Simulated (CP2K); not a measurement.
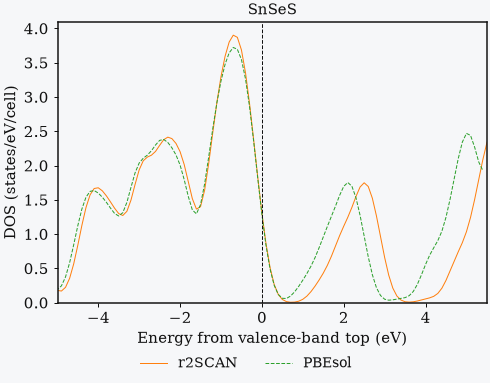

Total densities of states of SnSeS, space group P3m1 (No. 156), 3 atoms in the cell (a = 3.760 Å, c = 6.364 Å (hexagonal axes)), by two methods on the same cell. The DOS curves are built from the levels of the k mesh with Gaussians 0.55 eV wide, which also blur the band edges; ripples of that width can come from the mesh. Each is counted from its own valence-band top.

### What changes from one method to the other?

r2SCAN gives a gap of 1.32 eV and PBEsol gives a gap of 0.92 eV.

Settings. r2SCAN: POTENTIAL_UZH Sn GTH-SCAN-q4, Se GTH-SCAN-q6, S GTH-SCAN-q6; TZVP-MOLOPT-SCAN-GTH basis, no spin polarisation, no spin-orbit coupling, 8×8×4 k mesh, Fermi-Dirac smearing of 0.05 eV (CP2K 2026.2). PBEsol: POTENTIAL_UZH Sn GTH-PBE-q4, Se GTH-PBE-q6, S GTH-PBE-q6; TZVP-MOLOPT-PBE-GTH basis, no spin polarisation, no spin-orbit coupling, 8×8×4 k mesh, Fermi-Dirac smearing of 0.05 eV (CP2K 2026.2).

Gaps are the smallest over all k points computed. The cell is at −4 GPa in r2SCAN and 2 GPa in PBEsol. The basis of atomic orbitals isn't converged, which shifts gaps and empty levels. Spin-orbit coupling is left out, which matters for Sn and Se. LDA, GGA and most meta-GGA functionals understate gaps. The cell comes from a database of computed structures, and whether it is the stable form of this composition wasn't checked. PBEsol: the potentials were made for another functional.

Wall-clock times with 3 atoms in the input: PBEsol band structure, 13 s on 2 threads of Arm Neoverse V2; r2SCAN band structure, 26 s on one thread of AMD EPYC 9R45 (Zen 5). Launch command of the longer: `OMP_NUM_THREADS=1 cp2k.psmp -i snses_bands.inp -o snses_bands.out`. The times give a sense of scale, and aren't a controlled comparison. The hosts were shared, so the times are rough.
